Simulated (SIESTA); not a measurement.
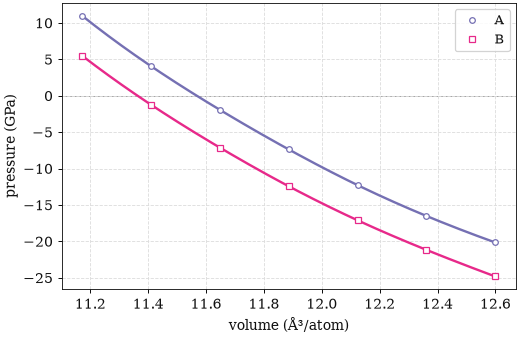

The picture above shows the pressure against volume, with one curve for each functional, for RuN (space group F-43m). The labels are replaced by letters. In alphabetical order the cases are: LDA; PBEsol.

Calculation (SIESTA 5.4.2): DFT in numerical atomic orbitals with pseudopotentials, no spin polarisation; energies at scaled volumes of the given cell, shape and fractions fixed, counted from the fit's minimum, third-order Birch-Murnaghan fit. All runs: no spin polarisation.

k mesh 10×10×10; occupations Fermi–Dirac; smearing width 0.05 eV; potentials PseudoDojo 0.4 standard, converted to PSML, two zetas on semicore shells.

### Which letter stands for which functional?

A: PBEsol; B: LDA.

Caveats: mulliken charges of long orbitals.

Run times: 16 timed runs behind this (inputs of 2 atoms) took 36 s to 4.6 min of wall time each (median 39 s), on one thread of Intel Xeon 6975P-C (Granite Rapids). The hosts were shared, so the times are rough.
